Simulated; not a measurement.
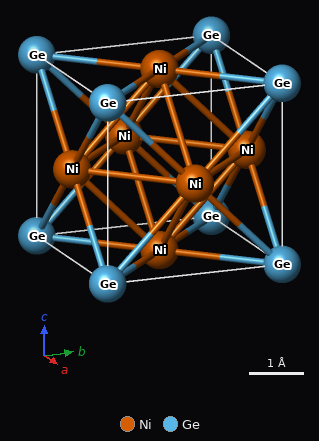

Phonons of solid Ni3Ge, space group Pm-3m (No. 221), at the zone centre. A ball-and-stick model of the cell of the calculation, seen slightly off an axis.

The calculation used DFT PBEsol, scalar-relativistic, plane waves, PAW. (plane-wave cutoff 420 eV; k-point mesh 12 × 12 × 12; occupations fermi dirac; smearing width 0.15 eV; no spin polarisation)

The frequencies depend somewhat on the k-mesh and the smearing.

Which optical modes does it have, at what frequencies, and is it stable there?

Answer. The calculation's cell holds 4 atoms, so there are 9 optical modes, in 3 levels. The optical modes span 2T₁u + T₂u. No level is unstable.

```json
{"level": "1", "symmetry": "T₁u", "frequency (cm⁻¹)": "173", "activity": "infrared-active"}
{"level": "2", "symmetry": "T₂u", "frequency (cm⁻¹)": "195", "activity": "silent"}
{"level": "3", "symmetry": "T₁u", "frequency (cm⁻¹)": "297", "activity": "infrared-active"}
```

The crystal is a metal, so free carriers screen the infrared response.

The modes drawn as arrows (one member of each degenerate set):

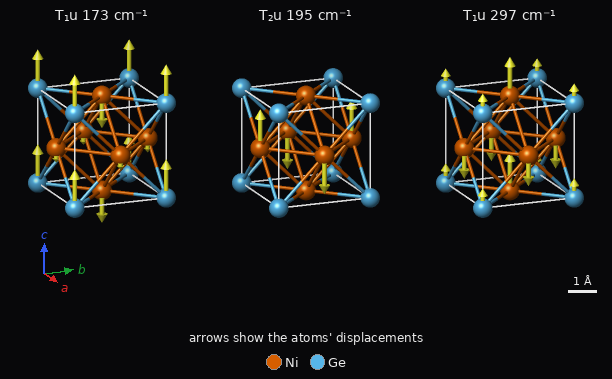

Limits of the set-up: an element that often carries a moment was run without spin polarisation.

Timing: a run of the PBEsol phonon calculation behind this needed 2.3 min (wall time) on 2 threads of Arm Neoverse V1, with a peak memory of 2.2 GiB. Launch command: `dft run input.yaml --threads 2 --pin off --max-ram 6144MiB --backend cpu --events-out ev --progress --plain --runs-dir out`. The host was shared, and the program was a development build.
